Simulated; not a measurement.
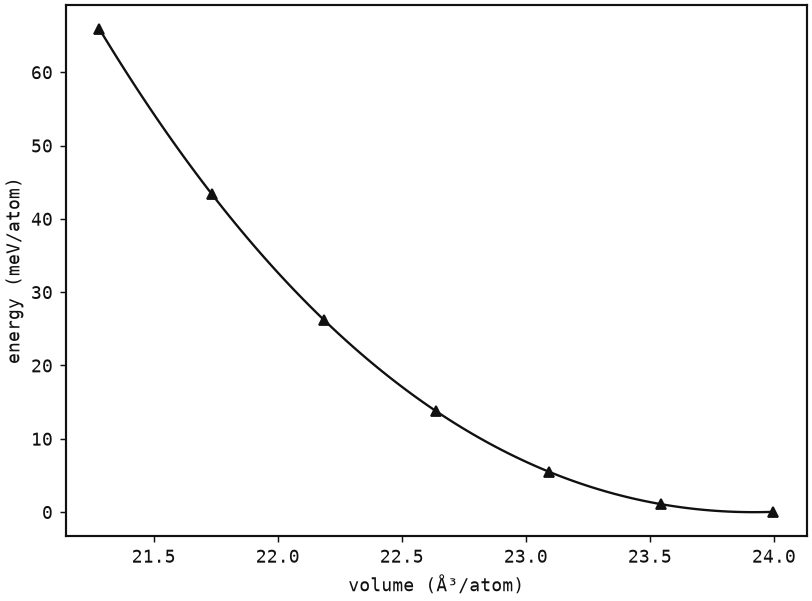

The picture above shows the energy against volume for Ge, space group Fd-3m (No. 227).

Cell as given: a = 4.001 Å, b = 4.001 Å, c = 4.001 Å, α = 60.00°, β = 60.00°, γ = 60.00°; 2 atoms.

Method: plane-wave DFT, no spin polarisation; energies at scaled volumes of the given cell, shape and fractions fixed, counted from the fit's minimum, third-order Birch-Murnaghan fit. Level: PBE.

k mesh 8×8×8; occupations Fermi–Dirac; smearing width 0.05 eV; potentials built-in PAW; wave cutoff 420 eV; density cutoff 1680 eV.

Give the values behind the plot as a table.

```json
{"volume (Å³/atom)": "21.28", "energy (meV/atom)": "65.92"}
{"volume (Å³/atom)": "21.73", "energy (meV/atom)": "43.37"}
{"volume (Å³/atom)": "22.19", "energy (meV/atom)": "26.21"}
{"volume (Å³/atom)": "22.64", "energy (meV/atom)": "13.78"}
{"volume (Å³/atom)": "23.09", "energy (meV/atom)": "5.52"}
{"volume (Å³/atom)": "23.54", "energy (meV/atom)": "1.07"}
{"volume (Å³/atom)": "24.00", "energy (meV/atom)": "0.06"}
```

Keep in mind: the fit and the printed pressures may not fully agree, or the minimum may lie near the end of the range.

A run of the PBE equation of state behind this (2 atoms in its input) needed 11 s on one thread of Intel Xeon at 2.3 GHz. The host was shared with other jobs. The program was a development build.
